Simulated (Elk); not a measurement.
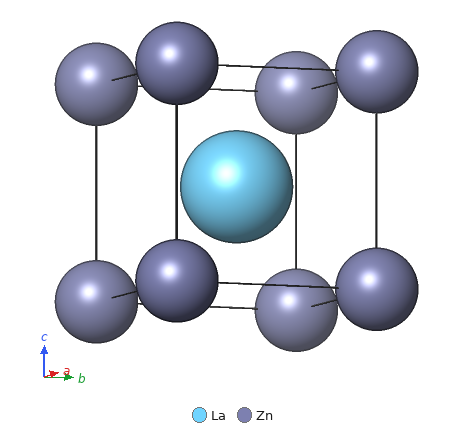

The figure gives a spheres-only picture of the atoms, viewed from a general direction. The lines enclose the unit cell; boundary atoms appear with their images.

Its composition is LaZn. Strictly the space group is P4/mmm (No. 123, within 0.01 Å). It is a distorted form of a primitive cubic structure, space group Pm-3m (No. 221) within 0.25 Å: caesium chloride (CsCl, B2) type. One cell contains 1 La, 1 Zn, 2 atoms in all. La is linked to eight Zn in a cubic arrangement. Around each Zn lie eight La in a cubic arrangement.

Its origin is a structure as deposited in the Crystallography Open Database. The cell was then strained or its atoms displaced on purpose. A calculation with Elk used it as input.

The Elk run behind this (2 atoms in its input) needed 63 s on one thread (processor not recorded).
